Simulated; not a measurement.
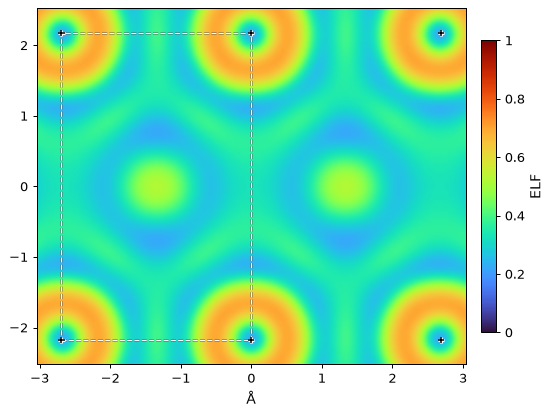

The ELF on a plane through atoms (crosses mark nuclei in the plane).

Theory: DFT PBEsol, scalar-relativistic, plane waves, PAW.

Candidates:
A. Nb2O5, a = 12.79 Å, b = 4.89 Å, c = 5.55 Å, α = 90.00°, β = 104.38°, γ = 90.00°. Space group C2/c.
B. Os, a = 2.69 Å, b = 2.69 Å, c = 4.35 Å, α = 90.00°, β = 90.00°, γ = 120.00°. Space group P6₃/mmc; changed on purpose from its base cell (band edges of the strained film's bulk); computed pressure about 9 GPa in this cell; computed without spin polarisation.

Which candidate gave the map?

Candidate B: Os on the (010) plane of the conventional cell, which holds Os. Os–Os (2.69 Å): the ELF is about 0.40 at the midpoint.

Of two timed runs behind this, the shorter needed 1.9 s of wall time and the longer 1.7 min, on 2 to 4 threads of Arm Neoverse V1 or Arm Neoverse V2. Shared hosts; development build.
